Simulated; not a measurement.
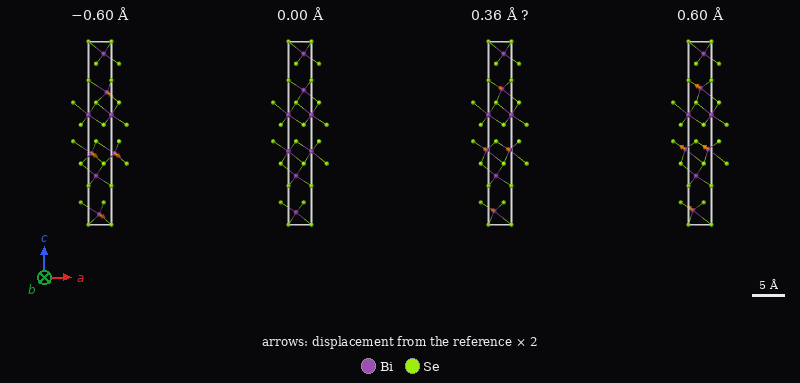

Energy scan for solid Bi₂Se₃ (R-3m), in which a Bi atom (one in each cell of 5 atoms) is moved towards the nearest copy of atom 5 (Se) at 2.851 Å, all else fixed. A ball-and-stick model of the conventional cell (3 times the calculation's cell), seen along the b axis. Orange arrows: displacements from the reference. Lengths and directions refer to the drawn axes.

Level of theory: DFT PBEsol, scalar-relativistic, plane waves, PAW. (plane-wave cutoff 420 eV; k-point mesh 12 × 12 × 12; occupations gaussian; smearing width 0.03 eV; no spin polarisation). Energies (free energies at the smearing named) are counted from the cell as listed in its source, which wasn't relaxed.

```
displacement (Å)  energy change (meV/cell)
           −0.60                       871
           −0.48                       495
           −0.36                       254
           −0.24                       103
           −0.12                        21
            0.00                         0
            0.24                       175
            0.36                         ?
            0.48                       847
            0.60                      1534
```

### Estimate the missing energy from the other rows, and compare with the calculation.

A straight line between the two neighbours gives 511 meV/cell. A cubic through the four nearest rows (0.00, 0.24, 0.48, 0.60) gives, with Lagrange weights, (−0.0500)(0) + (0.5000)(175) + (0.7500)(847) + (−0.2000)(1534) = 416 meV/cell. The calculation gives 424 meV/cell, so the cubic is 8 meV/cell too low and the straight line 87 meV/cell too high, as the curve bends upwards here.

The whole profile:

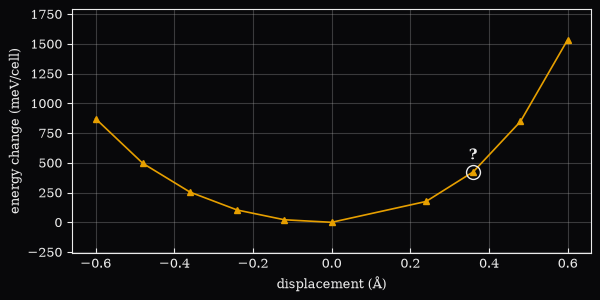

Limits of the set-up: without a dispersion correction the spacing of layers or molecules that only dispersion holds together is unreliable.

Run times: 10 of the runs behind this (PBEsol single point; inputs of 5 atoms) needed 37 s to 2.3 min of wall time each (median 2.1 min), on 2 threads of Intel Xeon Platinum 8488C (Sapphire Rapids). Launch command: `dft run input.yaml --threads 2 --pin off --max-ram 5120MiB --backend cpu --events-out ev --progress --plain --runs-dir out`. The hosts were shared, so the times are rough. The program was a development build.
